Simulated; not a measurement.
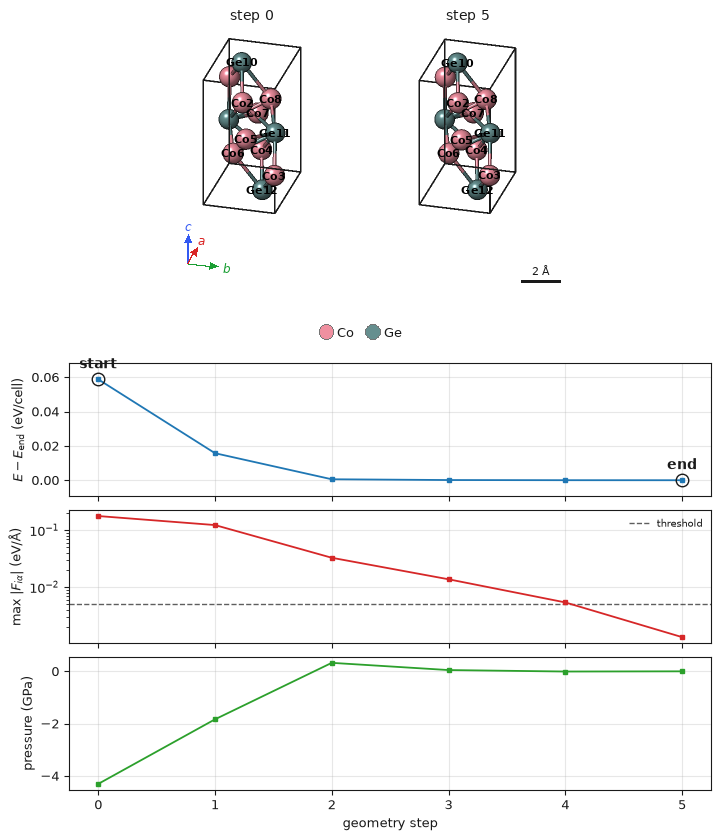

First and last geometry of a relaxation of crystalline Co2Ge (set up in Pnma), with the history of the run. Style: ball-and-stick. Shown: the cell of the calculation, from a free direction.

These are results of DFT PBEsol, scalar-relativistic, plane waves, PAW, not measurements. Set-up: plane-wave cutoff 420 eV; k-point mesh 8 × 10 × 6; occupations gaussian; smearing width 0.1 eV; collinear spin; cell and atoms relaxed; force threshold 0.005 eV/Å; at most 80 steps.

**Read the history and describe the run.**

The run was cut off at its time limit before it had confirmed the relaxation, so the last structure need not be the relaxed one. The largest moves relative to the cell, 0.018 Å, are those of Co atoms. By element the largest moves are Co 0.018 Å, Ge 0.013 Å. The volume changes by −2.2 %, with a 4.988 → 4.949 Å (−0.8 %), b 3.816 → 3.768 Å (−1.3 %), c 7.144 → 7.130 Å (−0.2 %). Some distances before and after: Co–Ge 2.409 → 2.377 Å, Co–Ge 2.658 → 2.627 Å, Co–Ge 2.490 → 2.465 Å, Co–Ge 2.380 → 2.357 Å. The space group stays Pnma (No. 62). The energy falls by 58.8 meV per cell of the calculation in 5 geometry steps. The largest force component goes from 0.18 to 0.0013 eV/Å. The pressure goes from −4.30 to 0.00 GPa. The run took 26 min on 2 threads of Arm Neoverse V2, on a shared host, peak memory 2.7 GiB.

| step | E − E(0), meV/atom | largest force component, eV/Å | pressure, GPa | volume, Å³/atom |
| --- | --- | --- | --- | --- |
| 0 | 0.00 | 0.1785 | -4.30 | 11.334 |
| 1 | -3.59 | 0.1238 | -1.84 | 11.188 |
| 2 | -4.85 | 0.0329 | 0.32 | 11.067 |
| 3 | -4.89 | 0.0137 | 0.05 | 11.079 |
| 4 | -4.90 | 0.0054 | -0.01 | 11.081 |
| 5 | -4.90 | 0.0013 | 0.00 | 11.080 |
